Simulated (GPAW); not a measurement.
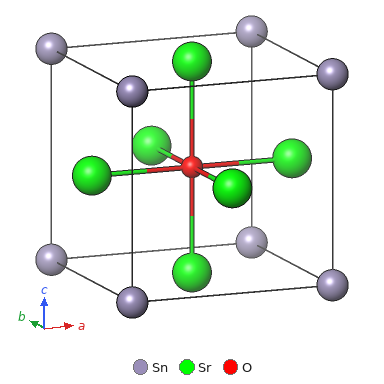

System: Sr₃SnO, space group Pm-3m (No. 221). The picture shows the conventional cell.

Input of the run:
```
from ase.calculators.mixing import SumCalculator
from ase.eos import EquationOfState
from ase.io import Trajectory, read
from ase.units import GPa
from dftd3.ase import DFTD3
from gpaw import GPAW, PW

atoms = read('Sr3SnO.xyz')

traj = Trajectory('eos.traj', 'w')
volumes, energies = [], []
for x in [0.94, 0.96, 0.98, 1.0, 1.02, 1.04, 1.06]:
    a = atoms.copy()
    a.set_cell(atoms.cell * x**(1 / 3), scale_atoms=True)
    calc = GPAW(mode=PW(800),
                xc='PBE',
                kpts={'size': (4, 4, 4), 'gamma': True},
                occupations={'name': 'fermi-dirac', 'width': 0.05},
                nbands=41,
                convergence={'density': 1e-05, 'energy': 1e-05},
                maxiter=150,
                txt=f'eos-{x:.2f}.txt')
    a.calc = SumCalculator([calc, DFTD3(method='pbe', damping='d3bj')])
    energies.append(a.get_potential_energy())
    volumes.append(a.get_volume())
    p = -a.get_stress()[:3].mean() / GPa
    calc.write(f'eos-{x:.2f}.gpw')
    traj.write(a)
    print(f'{x:.2f} {volumes[-1]:10.4f} A^3 {energies[-1]:14.6f} eV {p:9.3f} GPa', flush=True)

v0, e0, B = EquationOfState(volumes, energies, eos='birchmurnaghan').fit()
print(f'V0 = {v0:.4f} A^3, E0 = {e0:.6f} eV, B0 = {B / GPa:.2f} GPa')
```

Run as:
```bash
OMP_NUM_THREADS=1 python run.py
```

Method: PAW DFT in plane waves, on a grid or in atomic orbitals, no spin polarisation; energies at scaled volumes of the given cell, shape and fractions fixed, counted from the fit's minimum, third-order Birch-Murnaghan fit (GPAW 26.7.0). Level: PBE with D3(BJ).

- k mesh: 4×4×4
- occupations: Fermi–Dirac
- smearing width: 0.05 eV
- potentials: GPAW PAW data sets (gpaw data 1.2.1)
- wave cutoff: 800 eV
- program settings: basis pw

What does the calculation give for the energy and pressure against volume? The volume takes the values 25.23, 25.77, 26.31, 26.84, 27.38, 27.92, 28.45 Å³/atom.

A third-order Birch–Murnaghan fit gives V0 = 26.80 Å³/atom, B0 = 47.8 GPa and B′ = 4.5. The energy is 15.34 meV/atom at volume 25.23 Å³/atom and 13.58 meV/atom at 28.45 Å³/atom; the lowest computed point is at volume 26.84 Å³/atom (0.00 meV/atom), in a single well. The pressure falls from 3.28 GPa at volume 25.23 Å³/atom to −2.52 GPa at 28.45 Å³/atom, and changes sign near 26.80 Å³/atom.

```tsv
volume (Å³/atom)	energy (meV/atom)	pressure (GPa)
25.23	15.34	3.28
25.77	6.40	2.03
26.31	1.43	0.92
26.84	0.00	-0.09
27.38	1.77	-0.99
27.92	6.40	-1.79
28.45	13.58	-2.52
```

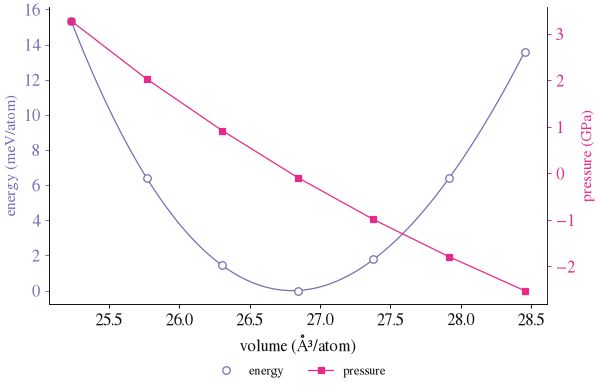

The PBE+D3(BJ) equation of state behind this (5 atoms in its input) took 3.5 min on one thread of Intel Xeon 6975P-C (Granite Rapids). The host was shared, so the time is rough.
